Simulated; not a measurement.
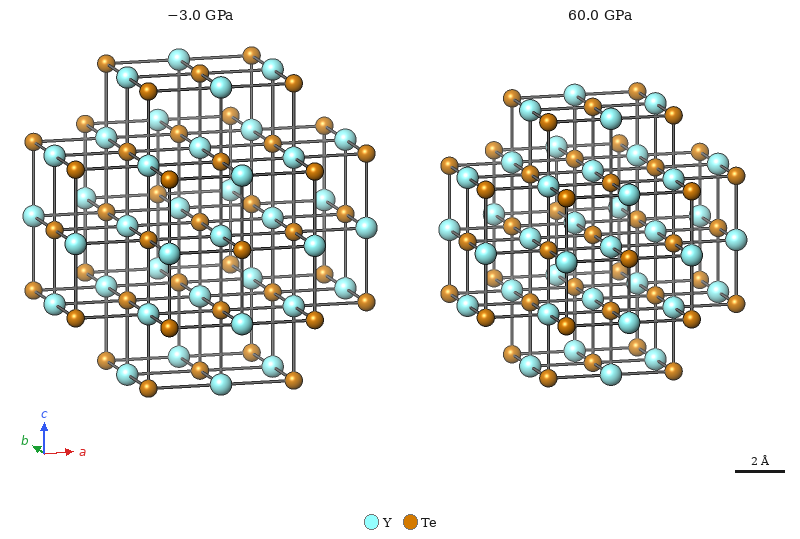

Solid YTe (set up in Fm-3m), relaxed (cell and atoms) at several target pressures. The picture shows the first and the last member. A ball-and-stick model of the conventional cell (4 times the calculation's cell), seen slightly off an axis. Lengths and directions refer to the drawn axes.

Computed with an electronic-structure code: DFT r2SCAN, scalar-relativistic, plane waves, PAW. Settings: plane-wave cutoff 500 eV; k-point mesh 12 × 12 × 12 at −3.0 to 30.0, 14 × 14 × 14 at 60.0 GPa; occupations gaussian; smearing width 0.1 eV; no spin polarisation; cell and atoms relaxed; force threshold 0.008 eV/Å.

```json
{"pressure (GPa)": "−3.0", "volume (Å³/atom)": "30.829", "a (Å)": "6.271"}
{"pressure (GPa)": "0.0", "volume (Å³/atom)": "29.287", "a (Å)": "6.165"}
{"pressure (GPa)": "3.0", "volume (Å³/atom)": "?", "a (Å)": "?"}
{"pressure (GPa)": "8.0", "volume (Å³/atom)": "26.546", "a (Å)": "5.966"}
{"pressure (GPa)": "15.0", "volume (Å³/atom)": "24.928", "a (Å)": "5.842"}
{"pressure (GPa)": "30.0", "volume (Å³/atom)": "22.548", "a (Å)": "5.650"}
{"pressure (GPa)": "60.0", "volume (Å³/atom)": "19.707", "a (Å)": "5.402"}
```

Estimate the missing row from the others, and compare with the calculation.

Answer. Murnaghan's form V = V₀(1 + B′P/B₀)^(−1/B′), with V₀ = 29.287 Å³ from the row at zero pressure, fits the other rows with B₀ = 67.3 GPa and B′ = 3.70 (largest miss 0.080 Å³). At 3.0 GPa it gives 29.287 × (1 + 3.70 × 3.0/67.3)^(−1/3.70) = 28.103 Å³ per atom. The calculation gives 28.102 Å³/atom (a = 6.081 Å). The estimate is 0.001 Å³/atom too high. From the first member to the last: Te–Y 3.136 → 2.701 Å.

The whole series:

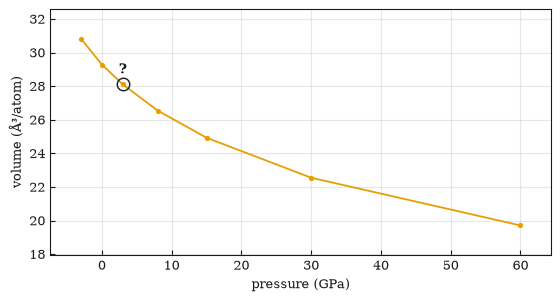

Whether another phase lies lower wasn't checked.

Run times: 7 of the runs behind this (inputs of 2 atoms) needed 10 to 55 s of wall time each (median 12 s), on one thread of AMD EPYC 9R45 (Zen 5) or Arm Neoverse V1. Among them: r2SCAN cell relaxation, 55 s. Launch command: `dft run input.yaml --threads 1 --pin off --max-ram 2560MiB --backend cpu --events-out ev --progress --plain --runs-dir out`. The hosts were shared, and the program was a development build.
